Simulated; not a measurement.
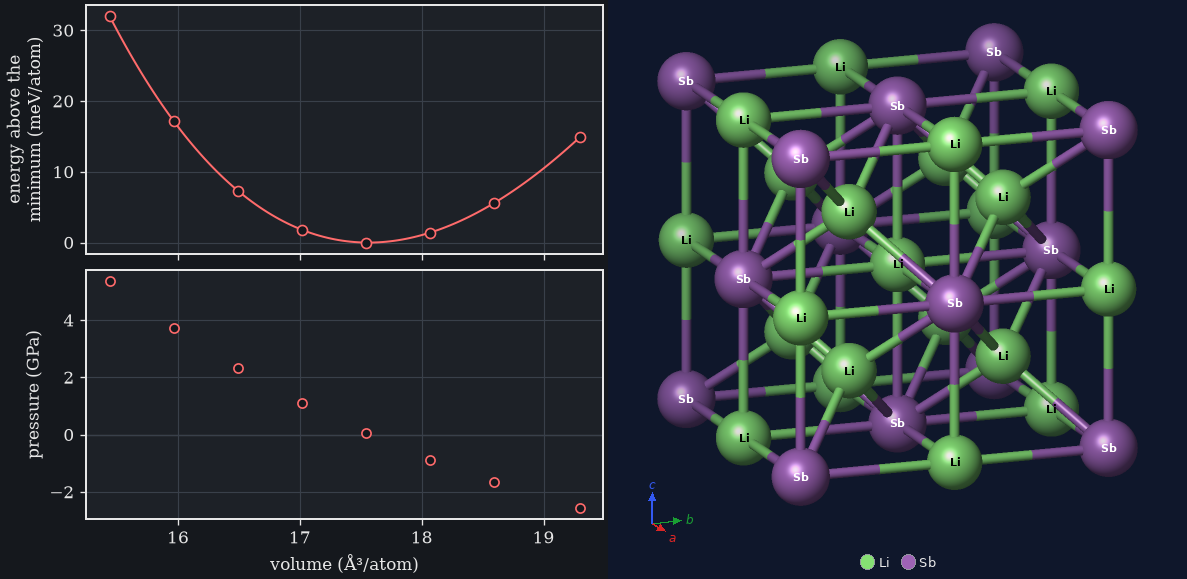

Computed with an electronic-structure code: third-order Birch-Murnaghan fit to density functional energies at scaled volumes of the given relaxed cell, shape and atoms relaxed at each volume (as far as symmetry leaves them free); energies count from the fitted minimum; plane waves with PAW datasets, Γ-centred k mesh. Level: PBE, no spin polarisation.

```csv
setting,value
wave cutoff,420 eV
k mesh,8×8×8
occupations,Gaussian
smearing width,0.02 eV
```

Cell as given: a = 4.630 Å, b = 4.630 Å, c = 4.630 Å, α = 60.00°, β = 60.00°, γ = 60.00°; 4 atoms.

**Figure.** Energy above the minimum and pressure against volume for Li₃Sb, space group Fm-3m (No. 225). The conventional cell is drawn beside the plot.

A third-order Birch–Murnaghan fit gives V0 = 17.56 Å³/atom, B0 = 32.4 GPa and B′ = 3.8. The energy above the minimum is 32.0 meV/atom at volume 15.438 Å³/atom and 14.9 meV/atom at 19.298 Å³/atom; the lowest computed point is at volume 17.543 Å³/atom (0.0 meV/atom). The pressure falls from 5.36 GPa at volume 15.438 Å³/atom to −2.55 GPa at 19.298 Å³/atom, and changes sign near 17.57 Å³/atom.

Caveats: a crossing between the sampled k points may be missed.

Wall time of the runs with 4 atoms in the input, where recorded: PBE cell relaxation, 2 s on 2 threads of Intel Xeon 6975P-C (Granite Rapids); PBE single point (7 runs), 2 to 2.9 s each on one thread of Arm Neoverse V1. This isn't a like-for-like benchmark. The hosts were shared, so the times are rough. The program was a development build.
